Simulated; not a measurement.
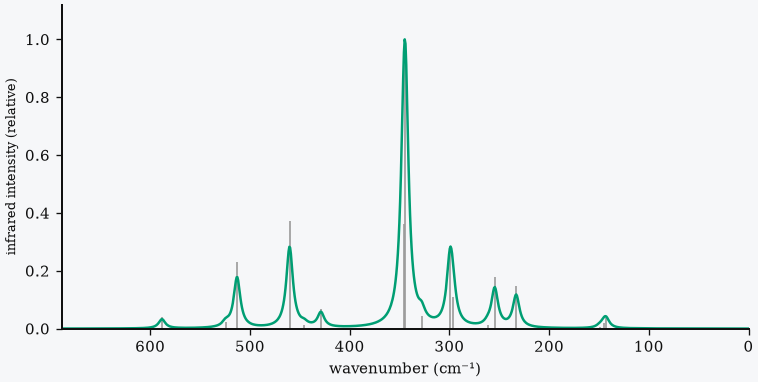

**Figure.** Infrared spectrum of the zone-centre phonons for Zn₂SnO₄, space group Imma (No. 74). Lines are broadened by Lorentzians of 8 cm⁻¹ full width; the spectrum is scaled to its strongest line. These are zero-field (TO) frequencies; inactive modes don't show.

The strongest infrared line is at 344.2 cm⁻¹, followed by 460.2 (37 % of it), 345.8 (36 % of it) and 299.3 (28 % of it).

How it was computed, with an electronic-structure code: infrared-active and silent optical phonons at the zone centre of an insulator with atoms at rest in the given cell, intensity summed over the level, zero macroscopic field, imaginary frequencies are negative; PAW. Level: PBE, no spin polarisation.

| setting | value |
| --- | --- |
| wave cutoff | 420 eV |
| k mesh | 6×6×6 |
| occupations | fixed |
| pressure | 0 GPa |

Starting cell:
```cif
data_structure
_symmetry_space_group_name_H-M 'P 1'
_symmetry_Int_Tables_number 1
_cell_length_a 6.2122
_cell_length_b 6.2122
_cell_length_c 6.2122
_cell_angle_alpha 121.333
_cell_angle_beta 118.908
_cell_angle_gamma 89.804
_cell_volume 169.11
loop_
_atom_site_label
_atom_site_type_symbol
_atom_site_fract_x
_atom_site_fract_y
_atom_site_fract_z
_atom_site_occupancy
Zn1 Zn 0.39191 0.14191 0.25000 1
Zn2 Zn 0.60809 0.85809 0.75000 1
Zn3 Zn 0.00000 0.50000 0.00000 1
Zn4 Zn 0.00000 0.00000 0.50000 1
Sn1 Sn 0.50000 0.50000 0.00000 1
Sn2 Sn 0.00000 0.50000 0.50000 1
O1 O 0.75167 0.73440 0.01726 1
O2 O 0.21714 0.73440 0.48274 1
O3 O 0.75058 0.26710 0.01652 1
O4 O 0.75058 0.73407 0.48348 1
O5 O 0.24942 0.26593 0.51652 1
O6 O 0.24942 0.73290 0.98348 1
O7 O 0.78286 0.26560 0.51726 1
O8 O 0.24833 0.26560 0.98274 1
```

Input of the run:
```
crystal:
  lattice:
    - [-3.0432919715, 3.1572136982, 4.400216108]
    - [3.0432919715, -3.1572136982, 4.400216108]
    - [3.0432919715, 3.1572136982, -4.400216108]
  atoms:
    - { symbol: Zn, position: [0.391908188, 0.141908188, 0.25] }
    - { symbol: Zn, position: [0.608091812, 0.858091812, 0.75] }
    - { symbol: Zn, position: [0.0, 0.5, 0.0] }
    - { symbol: Zn, position: [0.0, 0.0, 0.5] }
    - { symbol: Sn, position: [0.5, 0.5, 0.0] }
    - { symbol: Sn, position: [0.0, 0.5, 0.5] }
    - { symbol: O, position: [0.7516680589, 0.7344041213, 0.0172639376] }
    - { symbol: O, position: [0.2171401838, 0.7344041213, 0.4827360624] }
    - { symbol: O, position: [0.7505825628, 0.2670992216, 0.0165166588] }
    - { symbol: O, position: [0.7505825628, 0.734065904, 0.4834833412] }
    - { symbol: O, position: [0.2494174372, 0.265934096, 0.5165166588] }
    - { symbol: O, position: [0.2494174372, 0.7329007784, 0.9834833412] }
    - { symbol: O, position: [0.7828598162, 0.2655958787, 0.5172639376] }
    - { symbol: O, position: [0.2483319411, 0.2655958787, 0.9827360624] }
basis:
  ecutwfc: 420
kpoints:
  mp_grid: { grid: [6, 6, 6] }
hamiltonian:
  xc: pbe
scf:
  occupations: { method: fixed }
output:
  eigenvalues: true
phonons:
  method: dfpt
  dielectric: true
  rigid_motions: translations
```

Run as:
```bash
dft run input.yaml --threads 4 --pin off --max-ram 12288MiB --backend cpu --events-out ev --progress --plain --runs-dir out
```

The PBE phonon run behind this took 20 min on 4 threads of Intel Xeon at 2.7 GHz, with a peak memory of 6 GiB. The host was shared with other jobs. The program was a development build.
